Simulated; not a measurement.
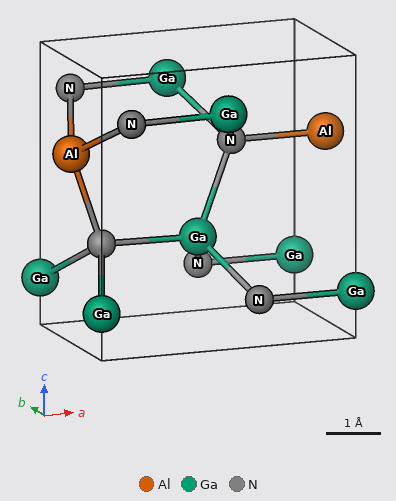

Phonons of a crystal of AlGa$_{3}$N$_{4}$, space group Pm (No. 6), at the zone centre. The picture is a ball-and-stick view of the cell of the calculation, seen slightly off an axis.

These are results of DFT LDA, scalar-relativistic, plane waves, PAW, not measurements. Settings: plane-wave cutoff 420 eV; k-point mesh 6 × 8 × 6; occupations fixed; no spin polarisation.

Frequencies are those without the non-analytic (LO–TO) term.

Which optical modes does it have, at what frequencies, and is it stable there?

Answer. The calculation's cell holds 8 atoms, so there are 21 optical modes, in 20 levels when close ones are counted together. No level is unstable.

| level | symmetry | frequency (cm⁻¹) | activity |
| --- | --- | --- | --- |
| 1 | A″ | 140 | infrared- and Raman-active |
| 2 | A′ | 154 | infrared- and Raman-active |
| 3 | A″ | 160 | infrared- and Raman-active |
| 4 | A′ | 198 | infrared- and Raman-active |
| 5 | A″ | 246 | infrared- and Raman-active |
| 6 | A′ | 263 | infrared- and Raman-active |
| 7 | A′ | 317 | infrared- and Raman-active |
| 8 | A′ | 402 | infrared- and Raman-active |
| 9 | A′ | 412 | infrared- and Raman-active |
| 10 | A′ | 563 | infrared- and Raman-active |
| 11 | A″ | 570 | infrared- and Raman-active |
| 12 | two close modes | 572 | not assigned |
| 13 | A′ | 591 | infrared- and Raman-active |
| 14 | A″ | 609 | infrared- and Raman-active |
| 15 | A′ | 634 | infrared- and Raman-active |
| 16 | A′ | 657 | infrared- and Raman-active |
| 17 | A″ | 664 | infrared- and Raman-active |
| 18 | A′ | 698 | infrared- and Raman-active |
| 19 | A′ | 707 | infrared- and Raman-active |
| 20 | A′ | 715 | infrared- and Raman-active |

The modes drawn as arrows (one member of each degenerate set), 6 of the levels:

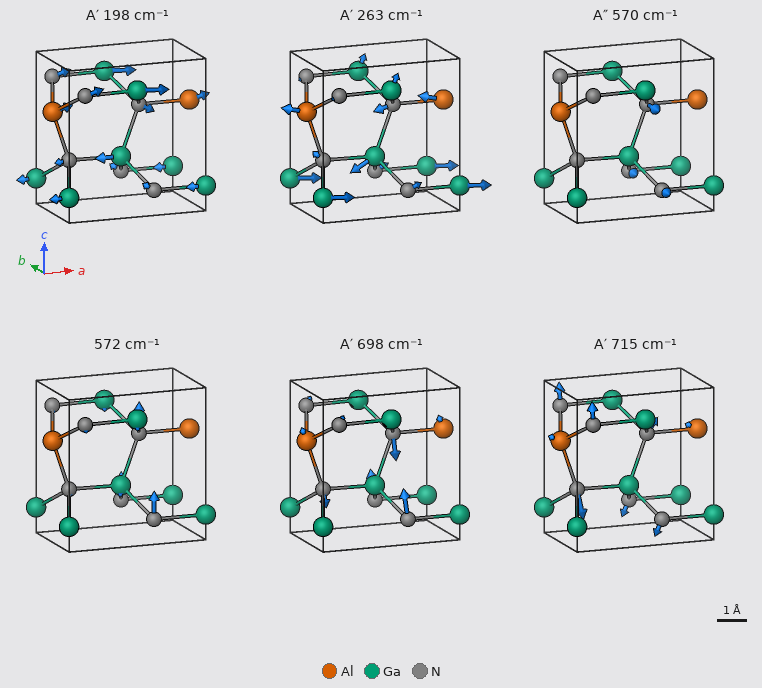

Timing: the LDA phonon run behind this took 6.4 min of wall time on 4 threads of virtual AMD Turin (Zen 5), with a peak memory of 2.4 GiB. Launch command: `dft run input.yaml --threads 4 --pin off --max-ram 12288MiB --backend cpu --events-out ev --progress --plain --runs-dir out`. The host was shared, and the program was a development build.
